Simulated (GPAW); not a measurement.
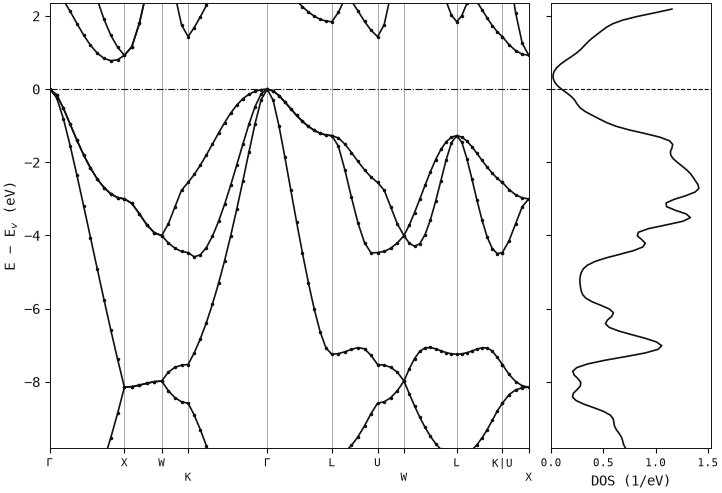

Band structure and density of states. Energies are counted from the top of the valence band. The DOS curve is built from the levels of the k mesh with Gaussians 0.55 eV wide, which also blur the band edges; ripples of that width can come from the mesh.

> What lattice type does the k path imply?

A face-centred cubic lattice: the path Γ–X–W–K–Γ–L–U–W–L–K|U–X runs through the special points of its Brillouin zone.

Structure: diamond-type Si, space group Fd-3m (No. 227), 2 atoms in the primitive cell; cubic a = 5.444 Å.

GPAW; r2SCAN, GPAW PAW data sets (gpaw-data 1.2.1), no spin polarisation, no spin-orbit coupling, 8×8×8 k mesh, 600 eV cutoff.

> Metal, semiconductor or insulator, and what is the gap?

A semiconductor. The gap along this path is 0.78 eV and indirect, from the valence-band top at Γ to the conduction-band bottom between Γ and X; the smallest direct gap is 2.75 eV, at Γ.

> How many bands meet at the valence-band top?

Three bands meet at the valence-band top at Γ: it is triply degenerate (spin aside).

> What are the direct gaps at L, X and U?

The direct gaps are 3.11 eV at L, 3.92 eV at X and 3.99 eV at U.

The PAW data sets were made with another functional. LDA, GGA and most meta-GGA functionals understate gaps.

The r2SCAN band structure behind this (2 atoms in its input) took 81 s (wall time) on one thread of Intel Xeon Platinum 8259CL (Skylake/Cascade Lake). The host was shared, so the time is rough.
